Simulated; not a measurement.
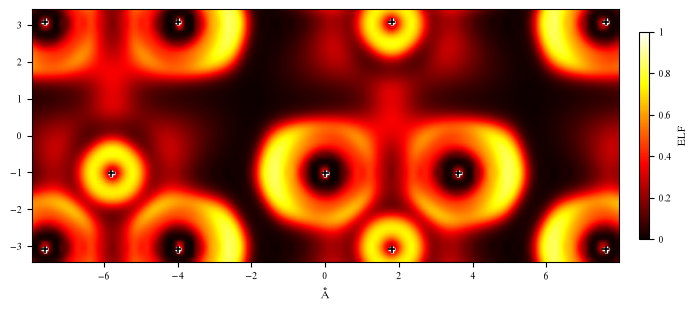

The electron localisation function on a plane through atoms (crosses mark nuclei in the plane).

Level of theory: DFT PBE, scalar-relativistic, plane waves, PAW.

Candidates:
A. SiGe5, a = 7.80 Å, b = 7.80 Å, c = 7.80 Å, α = 90.00°, β = 90.00°, γ = 90.00°. Space group F-43m; a structure taken from a database or generated by program, which may or may not match a known phase.
B. Al6CoRu5, a = 2.99 Å, b = 2.99 Å, c = 17.86 Å, α = 90.00°, β = 90.00°, γ = 90.00°. Space group P4/mmm; a structure taken from a database or generated by program, which may or may not match a known phase; computed without spin polarisation.
C. Te2Mo, a = 3.56 Å, b = 3.56 Å, c = 15.21 Å, α = 90.00°, β = 90.00°, γ = 120.00°. Space group P6₃/mmc; a structure taken from a database or generated by program, which may or may not match a known phase; computed without spin polarisation.

Question: Which candidate gave the map?

Answer: Candidate C: Te2Mo on the (110) plane of the conventional cell, which holds Te and Mo. Te–Mo (2.74 Å): the ELF peaks at about 0.65 in the valence shell of Te, 1.2 Å from its nucleus, and is about 0.55 at the midpoint.

Wall times: PBE single point (6 atoms), 97 s on one thread; PBE cell relaxation (2 runs, 6 to 12 atoms), 59 s to 2.8 min each on 1 to 4 threads. They ran on Arm Neoverse V1. Each time covers all that its run computed. The hosts were shared, and the program was a development build.
